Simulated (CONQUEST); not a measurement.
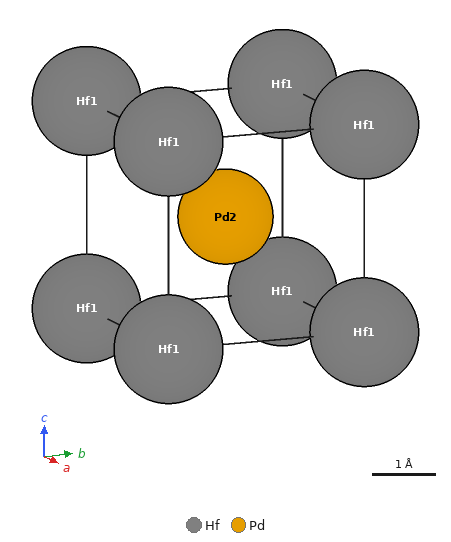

Fig. 1: The structure (spheres-only view of the cell of the calculation, seen slightly off an axis; atoms are numbered from 1 in the order of the input).

## HfPd: single-point calculation at one volume of an equation of state

The run: single-point calculation at one volume of an equation of state of HfPd (2 atoms in the cell). Method and program: Kohn-Sham DFT of a periodic cell, PBE, PseudoDojo NC PBE, no spin polarisation (CONQUEST 1.3).

The structure derives from a Materials Project entry. It belongs to a series of runs on one base structure; here: volume scaled by 1.06.

### The input
```
IO.Title HfPd
IO.Coordinates coords.dat
IO.FractionalAtomicCoords T
IO.Iprint 2
IO.Iprint_init 1
General.NumberOfSpecies 2
General.PseudopotentialType hamann
AtomMove.TypeOfRun static
AtomMove.FullStress T
Grid.PointsAlongX 32
Grid.PointsAlongY 32
Grid.PointsAlongZ 32
DM.SolutionMethod diagon
Diag.MPMesh T
Diag.GammaCentred T
Diag.MPMeshX 8
Diag.MPMeshY 8
Diag.MPMeshZ 8
Diag.kT 0.00183747
minE.SCTolerance 1e-6
SC.MaxIters 100
IO.AtomChargeOutput T
%block ChemicalSpeciesLabel
1 178.490 Hf
2 106.420 Pd
%endblock
```

Command:
```bash
OMP_NUM_THREADS=1 Conquest
```

### Log
```
Simulation cell dimensions:     6.3692 a0 x     6.3692 a0 x     6.3692 a0

      Atomic coordinates (a0)
         Atom         X         Y         Z  Species
            1    0.0000    0.0000    0.0000        1
            2    3.1846    3.1846    3.1846        2

         Monkhorst-Pack mesh:   8 x   8 x   8 gamma-centred
        This calculation includes non-local pseudopotentials,
         with a maximum core radius of      8.28664387

    Job title: HfPd
    Job to be run: static calculation

    Ground state search:
      Support functions represented with PAO basis
      1:1 PAO to SF mapping
      Non-spin-polarised electrons
      Solving for the K matrix using diagonalisation
      Using Fermi-Dirac smearing

    Integration grid size:     32 x   32 x   32

    Integration grid spacing:  0.199 a0 x 0.199 a0 x 0.199 a0

    Number of species:  2
    --------------------------------------------------------
    |   #  mass (au)  Charge (e)  SF Rad (a0)  NSF  Label  |
    --------------------------------------------------------
    |   1    178.490      12.000        8.559   16  Hf     |
    |   2    106.420      18.000        7.762   16  Pd     |
    --------------------------------------------------------
          SCF tolerance:                 0.00000100
          SCF iterations:               100

    The functional used will be GGA PBE96

           radial cut-off to be used is taken to be max PAO cut-off radius for this species:    8.286644

           greatest ang. mom. for making density from PAOs:  2

           radial cut-off to be used is taken to be max PAO cut-off radius for this species:    7.492897

           greatest ang. mom. for making density from PAOs:  2
    Minimum blocs/proc is      512. Maximum blocs/proc is      512
    set_atom_dens: In set_atomic_density, electrons :      30.000000000000
 matrix_size & matrix_size_padH =           32          32

    Screened ion int: energy:    -147.780313877936 Ha

    new_SC_potl: Starting.  Tolerance:  0.10000E-05

    PulayMixSC: Starting Pulay mixing, A_up =  0.500 A_dn =  0.500
    PulayMixSC: Spin non-polarised calculation.
          Harris-Foulkes Energy            :      -191.954009929584771 Ha
          GroundState Energy (E-(1/2)TS)   :      -191.954131547371702 Ha
          Free Energy (E-TS)               :      -191.954253165158605 Ha
          DFT Total Energy                 :      -191.907832620299757 Ha
          Total number of electrons        :        30.000000000000853
    PulayMixSC: Pulay iteration     1 residual:              0.36948E-02
          Harris-Foulkes Energy            :      -191.939796165539207 Ha
          GroundState Energy (E-(1/2)TS)   :      -191.939921229540744 Ha
          Free Energy (E-TS)               :      -191.940046293542252 Ha
          DFT Total Energy                 :      -191.904356371138761 Ha
          Total number of electrons        :        30.000010732900179
    PulayMixSC: Pulay iteration     2 residual:              0.20899E-02
          Harris-Foulkes Energy            :      -191.934502092979471 Ha
          GroundState Energy (E-(1/2)TS)   :      -191.934799863709031 Ha
          Free Energy (E-TS)               :      -191.935097634438620 Ha
          DFT Total Energy                 :      -191.914933051421713 Ha
          Total number of electrons        :        30.000016030499413
    PulayMixSC: Pulay iteration     3 residual:              0.18307E-02
          Harris-Foulkes Energy            :      -191.931260799651938 Ha
          GroundState Energy (E-(1/2)TS)   :      -191.931438733521645 Ha
          Free Energy (E-TS)               :      -191.931616667391353 Ha
          DFT Total Energy                 :      -191.930880214357501 Ha
          Total number of electrons        :        30.000021087499377
    PulayMixSC: Pulay iteration     4 residual:              0.25962E-03
          Harris-Foulkes Energy            :      -191.931173421485255 Ha
          GroundState Energy (E-(1/2)TS)   :      -191.931384939283788 Ha
          Free Energy (E-TS)               :      -191.931596457082321 Ha
          DFT Total Energy                 :      -191.930909628962638 Ha
          Total number of electrons        :        30.000026254922737
    PulayMixSC: Pulay iteration     5 residual:              0.18250E-03
          Harris-Foulkes Energy            :      -191.931157208143588 Ha
          GroundState Energy (E-(1/2)TS)   :      -191.931351272622152 Ha
          Free Energy (E-TS)               :      -191.931545337100715 Ha
          DFT Total Energy                 :      -191.931156909853939 Ha
          Total number of electrons        :        30.000026461018610
    PulayMixSC: Pulay iteration     6 residual:              0.60336E-05
          Harris-Foulkes Energy            :      -191.931156687116697 Ha
          GroundState Energy (E-(1/2)TS)   :      -191.931351102084477 Ha
          Free Energy (E-TS)               :      -191.931545517052257 Ha
          DFT Total Energy                 :      -191.931156619023170 Ha
          Total number of electrons        :        30.000026021224144
    PulayMixSC: Pulay iteration     7 residual:              0.30135E-05
          Harris-Foulkes Energy            :      -191.931156218064984 Ha
          GroundState Energy (E-(1/2)TS)   :      -191.931350881359208 Ha
          Free Energy (E-TS)               :      -191.931545544653460 Ha
          DFT Total Energy                 :      -191.931156217851822 Ha
          Total number of electrons        :        30.000026718787446
    PulayMixSC: Pulay iteration     8 residual:              0.16498E-06
    PulayMixSC: Reached SCF tolerance of  0.16498E-06 after      8 iterations
      | Number of electrons      =        30.000027
      |* band energy as 2Tr[K.H] =       -36.640738041978565 Ha
      |  screened ion-ion energy =      -147.780313877935811 Ha
      |  Ha correction           =         1.297474401654303 Ha
      |  XC correction           =        -8.807578340199470 Ha
      | GS Energy as E-(1/2)TS   =      -191.931350881359208 Ha
      | Free Energy as E-TS      =      -191.931545544653460 Ha
      |* Harris-Foulkes energy   =      -191.931156218064984 Ha
      |* DFT total energy        =      -191.931156217851822 Ha
      |  estimated accuracy      =        -0.000000000213163 Ha

    force: Forces on atoms (Ha/a0)
    force:  Atom   X              Y              Z
    force:     1  -0.0000000000   0.0000000000  -0.0000000000
    force:     2  -0.0000000000  -0.0000000000   0.0000000000

    force: Maximum force :        0.00000000(Ha/a0) on atom         1 in z direction
    force: Force Residual:        0.00000000 Ha/a0
    force: Total stress:          8.15855825     0.00000000     0.00000000 GPa
                             0.00000000     8.15855825     0.00000000
                             0.00000000     0.00000000     8.15855825
    force: Average pressure:     -8.15855825 GPa

    force: Finished force
    get_E_and_F: Change in energy during last step of electronic optimisation:  0.46905E-06

    BIBLIOGRAPHY: Please consider citing the following references in the conquest.bib file

    CONQUEST:         Bowler2002pt, Miyazaki2004, Nakata2020
    Basis:            Bowler2019
    DM:               Bowler:2006xr
    Pseudopotentials: Hamann2013, Bowler2019
    XC functional:    Perdew1996
```

### File coords.dat
```
    6.3691636385     0.0000000000     0.0000000000
    0.0000000000     6.3691636385     0.0000000000
    0.0000000000     0.0000000000     6.3691636385
2
  0.0000000000   0.0000000000   0.0000000000 1 T T T
  0.5000000000   0.5000000000   0.5000000000 2 T T T
```

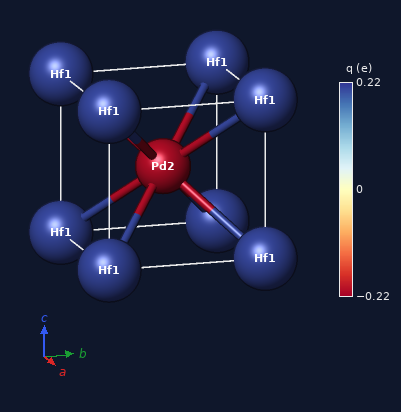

Fig. 2: Mulliken charges, as the colour of each atom (ball-and-stick view of the cell of the calculation, seen slightly off an axis; atoms are numbered from 1 in the order of the input). By element: Hf +0.21 and Pd −0.21 e.

### Results in brief

| quantity | value |
| --- | --- |
| outcome | converged |
| space group (tolerance 0.01 Å) | Pm-3m (221) |
| electrons treated | 30 |
| free energy | −5222.7234 eV |
| Fermi energy | −5.400 eV |
| gap on the k-point mesh | none (metallic) |
| pressure | −8.16 GPa |
| largest force (length of the vector) | under 0.001 eV/Å |
| hardware | 1 thread of AMD EPYC 7571, 16 GiB of memory available, shared host |
| wall time | 2.8 min |
| peak memory | 0.41 GiB |

### Remarks

Points of doubt noted for this run: small atomic basis. Spin–orbit coupling is left out, which matters for Hf. The cell is under a tension of 8.2 GPa at this level, so it is not at its equilibrium volume.
